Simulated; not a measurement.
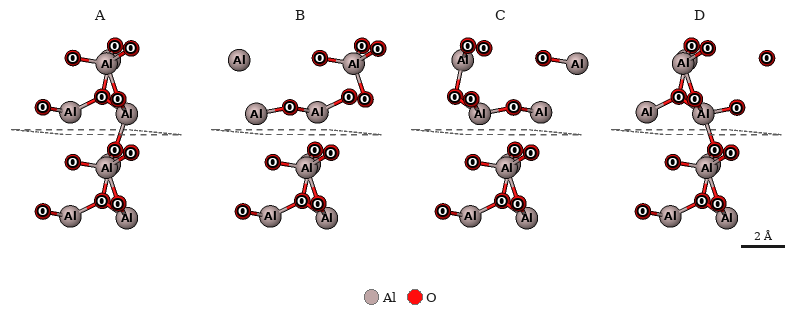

A scan of a crystal of Al2O3 (Cmc2_1) along one coordinate. A ball-and-stick model of the layers on both sides of the dashed plane, seen from the side, nearly along that plane.

Computed with DFT r2SCAN, scalar-relativistic, plane waves, PAW. (plane-wave cutoff 500 eV; k-point mesh 5 × 5 × 3; occupations gaussian; smearing width 0.05 eV; no spin polarisation). Energies (free energies at the smearing named) are counted from the relaxed crystal.

Which coordinate changes from frame to frame?

Answer. The crystal above a cut along the (0 0 1) plane of the conventional cell (between a plane of O below and one of Al/O above, 1.70 Å apart) is slid rigidly by fractions of an in-plane lattice vector 5.56 Å long (a generalised stacking fault). In the frames the slip is 0.00 (A), 0.40 (B), 0.60 (C), 0.80 (D). One cut stands in each cell, which starts 9.9 Å high; nothing is relaxed, and the dashed outline marks the cut. Their energies are 0 mJ/m², 3081 mJ/m², 3174 mJ/m², 1435 mJ/m².

Timing: 7 of the runs behind this (r2SCAN single point; inputs of 20 atoms) took 43 to 68 s of wall time each (median 67 s), on 2 threads of Arm Neoverse V1. The hosts were shared, so the times are rough. The program was a development build.
